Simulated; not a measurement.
Geometry relaxation of TiO$_{2}$ (part 2 of 2)

The same run, continued: TiO$_{2}$ (R-3m, 3 atoms in the cell); DFT PBE+U+D3(BJ), scalar-relativistic, plane waves, PAW, Ueff = 4 eV on Ti d, no spin polarisation; cutoff 420 eV, 12×12×12 k-mesh, Gaussian smearing of 0.02 eV. The structure derives from a Materials Project entry.

Geometry of the input (Å; fractional positions):
```
1.4973  0.8645  6.9815
-1.4973  0.8645  6.9815
0.0000  -1.7290  6.9815
Ti 0.0000  0.0000  0.0000
O  0.6205  0.6205  0.6205
O  0.3795  0.3795  0.3795
```

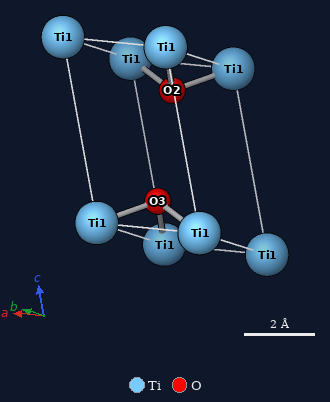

*The geometry at step 8 of the log (ball-and-stick view of the reduced cell, seen at an oblique angle; atoms are numbered from 1 in the order of the input).*

### Output, continued
```
relax step  15: F+E_penalty+E_count = -3635.54526082 eV  Δ(F+E_penalty+E_count) = +2.089e-3 eV  max|allowed force component| = 6.128e-5 eV/Å  Δτ_max = 0.0000 Å  P = -0.072 GPa  Ω = 38.403 Å³  stress off target by 1.20e-1 GPa  SCF on the basis re-selected at this cell (its energy is not comparable with the rows above)  (6 SCF iters)
basis re-selected at this cell: Δ(F+E_penalty+E_count) = +2.089e-3 eV, ΔP = -0.088 GPa vs the last step (what re-selecting the basis moved, of the pressure what is left beyond the Pulay correction that the steps carried, after the strain that the cell walked since its last selection, with what the two solves' SCF thresholds leave and, on support functions, any second-order correction that the steps lacked; it is no measure of the basis error at this ecutwfc). This SCF's stress stands 1.20e-1 GPa from its target on what of the cell is left free (relax.cell.stress_tol is 5.00e-2 GPa) and its largest allowed force component is 6.13e-5 eV/Å (relax.f_tol is 5.00e-3 eV/Å): not within both, so this SCF does not close the relaxation
Crystal: 3 atoms, lattice volume = 38.290 Å³
preconditioner: auto → none  [insulator: Δε(μ)=2.917 eV  Ē_g=10.156 eV  σ=0.020 eV  W_gap=1.00  n_scr=8 (ndim 8)  ℏωp=24.0 eV  f_vac=0.187  D(μ)=0.00/eV (n_scr^D=0)  ε∞_Penn≈6.6]
SCF 16 converged in 5 iterations: F = -3635.545746 eV  dr2 = 7.02e-9
relax step  16: F+E_penalty+E_count = -3635.54574606 eV  Δ(F+E_penalty+E_count) = -4.852e-4 eV  max|allowed force component| = 2.997e-3 eV/Å  Δτ_max = 0.0034 Å  P = +0.027 GPa  Ω = 38.290 Å³  energy of the carried Pulay correction = +4.486e-4 eV  (5 SCF iters, dr2 threshold 3.60e-8 eV, accepted)
iter 1 solved again at ethr=9.91e-9 eV; its pass at ethr=3.10e-3 eV (dr2=2.38e-6 eV) is discarded
SCF iter   1: F=—  HF=-3635.545276 eV  |F-HF|=—  |Δ(HF+E_count)|=         —  Δρ=3.25e-5  dr2=6.99e-8  ethr=9.91e-9  ⟨swp⟩=4.0  Hψ=25488  notcnv=0
preconditioner: auto → none  [insulator: Δε(μ)=2.916 eV  Ē_g=10.156 eV  σ=0.020 eV  W_gap=1.00  n_scr=8 (ndim 8)  ℏωp=24.0 eV  f_vac=0.188  D(μ)=0.00/eV (n_scr^D=0)  ε∞_Penn≈6.6]
SCF iter   2: F=—  HF=-3635.545276 eV  |F-HF|=—  |Δ(HF+E_count)|=   2.34e-7  Δρ=1.76e-5  dr2=6.77e-8  ethr=2.91e-10  ⟨swp⟩=2.0  Hψ=4536  notcnv=0
SCF iter   3: F=—  HF=-3635.545276 eV  |F-HF|=—  |Δ(HF+E_count)|=   1.61e-8  Δρ=1.35e-5  dr2=4.22e-8  ethr=2.82e-10  ⟨swp⟩=2.1  Hψ=4350  notcnv=0
SCF iter   4: F=—  HF=-3635.545276 eV  |F-HF|=—  |Δ(HF+E_count)|=   4.51e-9  Δρ=1.83e-6  dr2=2.61e-10  ethr=1.76e-10  ⟨swp⟩=2.4  Hψ=4283  notcnv=0
SCF iter   5: F=-3635.545276 eV  HF=-3635.545276 eV  |F-HF|=4.27e-11  |Δ(HF+E_count)|=  8.14e-10  Δρ=4.61e-7  dr2=1.89e-11  ethr=1.00e-12  ⟨swp⟩=5.1  Hψ=15759  notcnv=0
SCF 17 converged in 5 iterations: F = -3635.545276 eV  dr2 = 1.89e-11
relax step  17: F+E_penalty+E_count = -3635.54527596 eV  Δ(F+E_penalty+E_count) = +4.701e-4 eV  max|allowed force component| = 3.049e-3 eV/Å  Δτ_max = 0.0000 Å  P = +0.016 GPa  Ω = 38.290 Å³  stress off target by 2.22e-2 GPa  SCF on the basis re-selected at this cell (its energy is not comparable with the rows above)  (5 SCF iters)
```

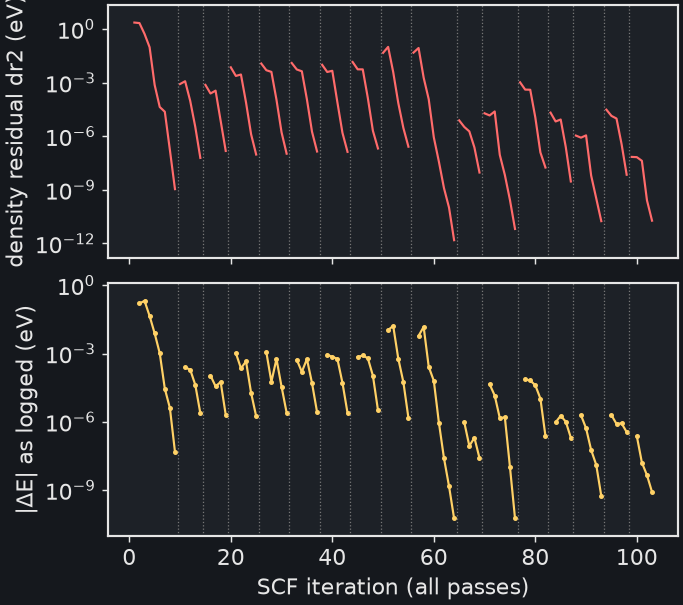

*Convergence of the self-consistent field: density residual dr2 and size of the energy change against the SCF iteration. The dotted lines part the SCF passes of the relaxation: geometry steps, rejected trials and re-solves on a re-selected basis.*

The 17 passes take 5 to 9 iterations each, 103 in all.

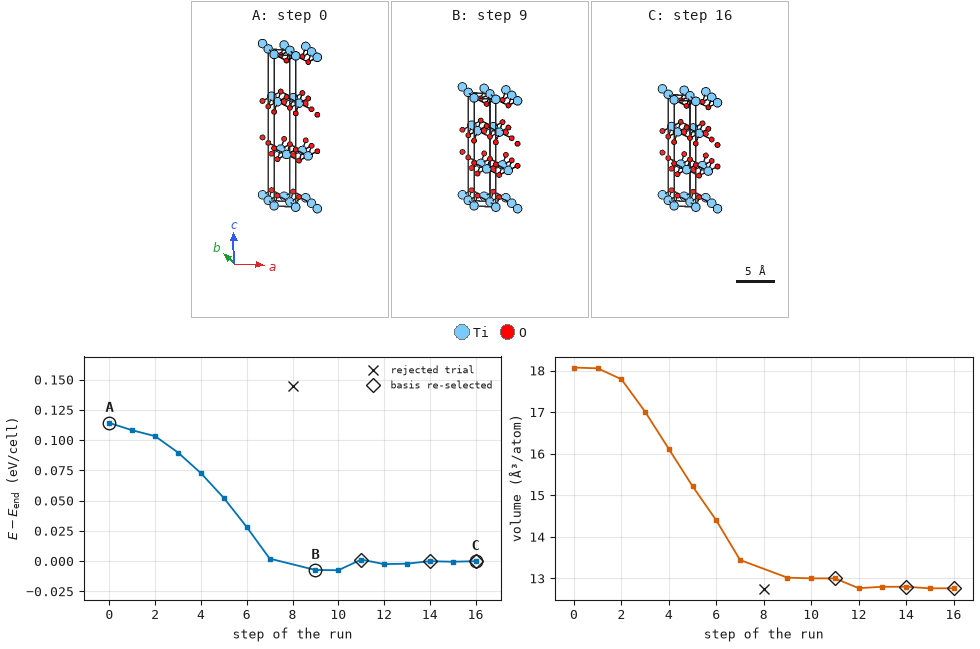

*Frames of the relaxation (ball-and-stick view of the cell 3 times as large as that of the calculation, set on its symmetry axes, repeated 2 × 2 × 1, seen slightly off an axis) above the curves, on which the letters mark them (the first geometry is step 0 here and step 1 in the log).*

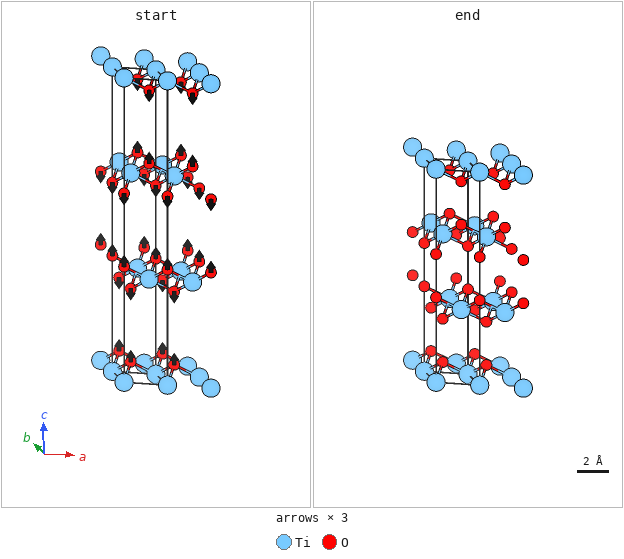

*Before (left) and after (right) the relaxation, at one scale (ball-and-stick view of the cell 3 times as large as that of the calculation, set on its symmetry axes, repeated 2 × 2 × 1, seen slightly off an axis). The black arrows give the displacements (without the part carried along by the change of the cell), magnified 3 times.*

Over 13 geometry steps the energy falls by 0.115 eV per cell of the calculation. Largest force component: 0.11 eV/Å at the start, 0.003 eV/Å at the end. The pressure goes from 0.41 to 0.02 GPa. The line search rejected the trial step at point 8 (counted from 0) and went back. 2 further SCFs at an unchanged geometry re-selected the plane-wave basis for the new cell. The largest moves relative to the cell, 0.28 Å, are those of O2 and O3. Ti stays in place. The volume changes by −29.4 %, with a = b 2.995 → 3.008 Å (+0.4 %), c 20.945 → 14.659 Å (−30.0 %). The space group stays R-3m (No. 166). The energy change given includes the shifts at the re-selections in mid-walk, which come without any move. A last SCF at the same geometry on a re-selected plane-wave basis shifts the energy by +0.5 meV per cell of the calculation. (Atoms are counted from 1 in the order of the input.)

```
basis re-selected at this cell: Δ(F+E_penalty+E_count) = +4.701e-4 eV, ΔP = -0.011 GPa vs the last step (what re-selecting the basis moved, of the pressure what is left beyond the Pulay correction that the steps carried, after the strain that the cell walked since its last selection, with what the two solves' SCF thresholds leave and, on support functions, any second-order correction that the steps lacked; it is no measure of the basis error at this ecutwfc). This SCF's stress stands 2.22e-2 GPa from its target on what of the cell is left free (relax.cell.stress_tol is 5.00e-2 GPa) and its largest allowed force component is 3.05e-3 eV/Å (relax.f_tol is 5.00e-3 eV/Å): within both
SCF converged after 5 iterations
Free energy (F): -3635.545276 eV
Harris-Foulkes:  -3635.545276 eV  (|F-HF|=4.27e-11)
Internal energy: -3635.545276 eV  (E = F + TS)
E sigma→0 (E₀):  -3635.545276 eV
Fermi energy:    7.460885 eV
--- Per-component energies (eV) ---
  E_band       = -269.804453
  E_kinetic    = 622.368218
  E_local      = -2241.279352  (includes V_loc(G=0)·N_el)
  E_nonlocal   = 97.057170
  E_hartree    = 899.247269
  E_xc         = -246.496278
  E_vxc        = -312.109006  (∫ρ·V_xc dr)
  E_hubbard    = 3.204537  (on-site DFT+U / exact-exchange correction)
  E_vhub       = 2.180193  (the Hubbard potential's part of the band-sum identity)
  E_paw        = -1360.061050  (= ΣΔE_a)
  E_vpaw       = -236.521341  (= ΣTr[D̂ρ^β])
  E_aug_tail   = 0.005135  (compensation charges beyond the density's cutoff)
  E_ewald      = -1409.009013
  E_disp       = -0.581912  (pairwise vdW)
  E_smearing   = -0.000000  (= −TS)
  E_closure    = -0.000000  (closes the sum)
  Σ components = -3635.545276   (vs F -3635.545276, Δ=0.00e0)
--- Forces (eV/Å), atoms counted from 1 ---
  atom   1  Ti     0.00000000     0.00000000    -0.00000000
  atom   2  O      0.00000000     0.00000000    -0.00304877
  atom   3  O     -0.00000000    -0.00000000     0.00304877
  max |Σ_I F_I| component: 9.25e-18 eV/Å
--- Stress (GPa, compression-positive) ---
        0.022169       0.000000       0.000000
        0.000000       0.022169       0.000000
        0.000000       0.000000       0.004410
  P = ⅓ Tr σ = 0.0162 GPa (0.162 kbar)
--- Band table (eV; the first three rows and the last of 189) ---
  k-point 0: bands = ["-51.6215", "-27.8622", "-27.5783", "-27.5783", "-11.8200", "-9.8967", "2.0045", "2.0850", "2.0850", "5.4332", "5.4332", "5.6245", "8.9189", "8.9189", "10.2898", "12.4687"]
  k-point 1: bands = ["-51.6179", "-27.8547", "-27.6141", "-27.5851", "-11.7318", "-9.9369", "2.0703", "2.0986", "2.1506", "5.0882", "5.3036", "5.7182", "8.9986", "9.0632", "10.2748", "12.2828"]
  k-point 2: bands = ["-51.6074", "-27.8347", "-27.7107", "-27.6037", "-11.4884", "-10.0459", "2.0701", "2.3294", "2.3524", "4.3048", "5.0059", "5.9010", "9.1309", "9.3886", "10.2152", "11.9010"]
  k-point 188: bands = ["-51.6201", "-27.8629", "-27.5783", "-27.5783", "-11.7298", "-10.0260", "2.0604", "2.0604", "2.6954", "4.5415", "5.4911", "5.4911", "8.9233", "8.9233", "10.4684", "12.4191"]
Occupation matrices written to [file]
--- Relaxed structure (14 steps of the walk, 13 accepted, 3 SCFs on fresh bases) ---
  F+E_penalty+E_count = -3635.54527596 eV   max|allowed force component| = 3.049e-3 eV/Å   (the final SCF, on the basis selected at the relaxed cell)
  cell:  # Å, volume = 38.2902 Å³
    - [1.5040368430756375, 0.8683560762091694, 4.886302851295463]
    - [-1.5040368430756375, 0.8683560762091694, 4.886302851295463]
    - [-3.8558989158161975e-33, -1.7367121524533338, 4.886302851289243]
  atoms:
    - { symbol: Ti, position: [-9.662828837871714e-20, -9.662828837871688e-20, -9.662828837135999e-20] }
    - { symbol: O, position: [0.6016535052053957, 0.6016535052053957, 0.6016535052053958] }
    - { symbol: O, position: [0.39834649479460416, 0.39834649479460416, 0.3983464947946042] }
```

### Trajectory as extended XYZ (Å, eV, eV/Å), 17 frames, from step=1 to step=17
```
3
Lattice="1.4973 0.8645 6.9815 -1.4973 0.8645 6.9815 0.0000 -1.7290 6.9815" Properties=species:S:1:pos:R:3:forces:R:3 step=1 energy=-3635.43101 pressure_GPa=0.41
Ti    0.0000    0.0000    0.0000    0.0000   0.0000   0.0000
O     0.0000    0.0000   12.9955    0.0000   0.0000   0.1078
O     0.0000    0.0000    7.9492    0.0000   0.0000  -0.1078
3
Lattice="1.5072 0.8702 6.8830 -1.5072 0.8702 6.8830 0.0000 -1.7404 6.8830" Properties=species:S:1:pos:R:3:forces:R:3 step=2 energy=-3635.43706 pressure_GPa=-0.11
Ti    0.0000    0.0000    0.0000    0.0000   0.0000   0.0000
O     0.0000    0.0000   12.8156    0.0000   0.0000  -0.0674
O     0.0000    0.0000    7.8335    0.0000   0.0000   0.0674
3
Lattice="1.5074 0.8703 6.7812 -1.5074 0.8703 6.7812 0.0000 -1.7406 6.7812" Properties=species:S:1:pos:R:3:forces:R:3 step=3 energy=-3635.44193 pressure_GPa=-0.19
Ti    0.0000    0.0000    0.0000    0.0000   0.0000   0.0000
O     0.0000    0.0000   12.6109    0.0000   0.0000  -0.0472
O     0.0000    0.0000    7.7326    0.0000   0.0000   0.0472
3
Lattice="1.5057 0.8693 6.4971 -1.5057 0.8693 6.4971 0.0000 -1.7387 6.4971" Properties=species:S:1:pos:R:3:forces:R:3 step=4 energy=-3635.45551 pressure_GPa=0.02
Ti    0.0000    0.0000    0.0000    0.0000   0.0000   0.0000
O     0.0000    0.0000   12.0408    0.0000   0.0000  -0.0357
O     0.0000    0.0000    7.4506    0.0000   0.0000   0.0357
3
Lattice="1.5060 0.8695 6.1527 -1.5060 0.8695 6.1527 0.0000 -1.7390 6.1527" Properties=species:S:1:pos:R:3:forces:R:3 step=5 energy=-3635.47254 pressure_GPa=0.34
Ti    0.0000    0.0000    0.0000    0.0000   0.0000   0.0000
O     0.0000    0.0000   11.3562    0.0000   0.0000  -0.1197
O     0.0000    0.0000    7.1018    0.0000   0.0000   0.1197
3
Lattice="1.5069 0.8700 5.8036 -1.5069 0.8700 5.8036 0.0000 -1.7401 5.8036" Properties=species:S:1:pos:R:3:forces:R:3 step=6 energy=-3635.49304 pressure_GPa=0.54
Ti    0.0000    0.0000    0.0000    0.0000   0.0000   0.0000
O     0.0000    0.0000   10.6630    0.0000   0.0000  -0.2019
O     0.0000    0.0000    6.7479    0.0000   0.0000   0.2019
3
Lattice="1.5103 0.8719 5.4663 -1.5103 0.8719 5.4663 0.0000 -1.7439 5.4663" Properties=species:S:1:pos:R:3:forces:R:3 step=7 energy=-3635.51705 pressure_GPa=-0.18
Ti    0.0000    0.0000    0.0000    0.0000   0.0000   0.0000
O     0.0000    0.0000    9.9900    0.0000   0.0000  -0.1787
O     0.0000    0.0000    6.4088    0.0000   0.0000   0.1787
3
Lattice="1.5072 0.8702 5.1257 -1.5072 0.8702 5.1257 0.0000 -1.7404 5.1257" Properties=species:S:1:pos:R:3:forces:R:3 step=8 energy=-3635.54314 pressure_GPa=0.48
Ti    0.0000    0.0000    0.0000    0.0000   0.0000   0.0000
O     0.0000    0.0000    9.3077    0.0000   0.0000  -0.1879
O     0.0000    0.0000    6.0692    0.0000   0.0000   0.1879
3
Lattice="1.4922 0.8615 4.9607 -1.4922 0.8615 4.9607 0.0000 -1.7231 4.9607" Properties=species:S:1:pos:R:3:forces:R:3 step=9 energy=-3635.40043 pressure_GPa=-7.13 accepted=F
Ti    0.0000    0.0000    0.0000    0.0000   0.0000   0.0000
O     0.0000    0.0000    8.8707    0.0000   0.0000   1.6724
O     0.0000    0.0000    6.0113    0.0000   0.0000  -1.6724
3
Lattice="1.5054 0.8691 4.9756 -1.5054 0.8691 4.9756 0.0000 -1.7383 4.9756" Properties=species:S:1:pos:R:3:forces:R:3 step=10 energy=-3635.55257 pressure_GPa=-0.10
Ti    0.0000    0.0000    0.0000    0.0000   0.0000   0.0000
O     0.0000    0.0000    8.9977    0.0000   0.0000   0.0050
O     0.0000    0.0000    5.9292    0.0000   0.0000  -0.0050
3
Lattice="1.5051 0.8690 4.9710 -1.5051 0.8690 4.9710 0.0000 -1.7379 4.9710" Properties=species:S:1:pos:R:3:forces:R:3 step=11 energy=-3635.55277 pressure_GPa=-0.00
Ti    0.0000    0.0000    0.0000    0.0000   0.0000   0.0000
O     0.0000    0.0000    8.9886    0.0000   0.0000   0.0003
O     0.0000    0.0000    5.9246    0.0000   0.0000  -0.0003
3
Lattice="1.5051 0.8690 4.9710 -1.5051 0.8690 4.9710 0.0000 -1.7379 4.9710" Properties=species:S:1:pos:R:3:forces:R:3 step=12 energy=-3635.54393 pressure_GPa=-0.40
Ti    0.0000    0.0000    0.0000    0.0000   0.0000   0.0000
O     0.0000    0.0000    8.9886    0.0000   0.0000  -0.0003
O     0.0000    0.0000    5.9246    0.0000   0.0000   0.0003
3
Lattice="1.5041 0.8684 4.8876 -1.5041 0.8684 4.8876 0.0000 -1.7367 4.8876" Properties=species:S:1:pos:R:3:forces:R:3 step=13 energy=-3635.54769 pressure_GPa=0.08
Ti    0.0000    0.0000    0.0000    0.0000   0.0000   0.0000
O     0.0000    0.0000    8.8219    0.0000   0.0000   0.0031
O     0.0000    0.0000    5.8409    0.0000   0.0000  -0.0031
3
Lattice="1.5042 0.8685 4.8996 -1.5042 0.8685 4.8996 0.0000 -1.7369 4.8996" Properties=species:S:1:pos:R:3:forces:R:3 step=14 energy=-3635.54735 pressure_GPa=0.02
Ti    0.0000    0.0000    0.0000    0.0000   0.0000   0.0000
O     0.0000    0.0000    8.8459    0.0000   0.0000   0.0003
O     0.0000    0.0000    5.8528    0.0000   0.0000  -0.0003
3
Lattice="1.5042 0.8685 4.8996 -1.5042 0.8685 4.8996 0.0000 -1.7369 4.8996" Properties=species:S:1:pos:R:3:forces:R:3 step=15 energy=-3635.54526 pressure_GPa=-0.07
Ti    0.0000    0.0000    0.0000    0.0000   0.0000   0.0000
O     0.0000    0.0000    8.8459    0.0000   0.0000   0.0001
O     0.0000    0.0000    5.8528    0.0000   0.0000  -0.0001
3
Lattice="1.5040 0.8684 4.8863 -1.5040 0.8684 4.8863 0.0000 -1.7367 4.8863" Properties=species:S:1:pos:R:3:forces:R:3 step=16 energy=-3635.54575 pressure_GPa=0.03
Ti    0.0000    0.0000    0.0000    0.0000   0.0000   0.0000
O     0.0000    0.0000    8.8196    0.0000   0.0000  -0.0030
O     0.0000    0.0000    5.8393    0.0000   0.0000   0.0030
3
Lattice="1.5040 0.8684 4.8863 -1.5040 0.8684 4.8863 0.0000 -1.7367 4.8863" Properties=species:S:1:pos:R:3:forces:R:3 step=17 energy=-3635.54528 pressure_GPa=0.02
Ti    0.0000    0.0000    0.0000    0.0000   0.0000   0.0000
O     0.0000    0.0000    8.8196    0.0000   0.0000  -0.0030
O     0.0000    0.0000    5.8393    0.0000   0.0000   0.0030
```

### Summary

| quantity | value |
| --- | --- |
| outcome | converged |
| space group (tolerance 0.01 Å) | R-3m (166) |
| electrons treated | 24 |
| free energy | −3635.5453 eV |
| Fermi energy | 7.461 eV |
| gap on the k-point mesh | 2.92 eV |
| pressure | 0.02 GPa |
| final volume | 38.29 Å³ |
| largest force (length of the vector) at the end | 0.003 eV/Å |
| final cell | a = 5.186 Å, b = 5.186 Å, c = 5.186 Å, α = 33.72°, β = 33.72°, γ = 33.72° |
| hardware | 2 threads of Arm Neoverse V1, 24 GiB of memory available, shared host |
| wall time | 96 s (CPU time 3.1 min) |
| peak memory | 0.62 GiB |
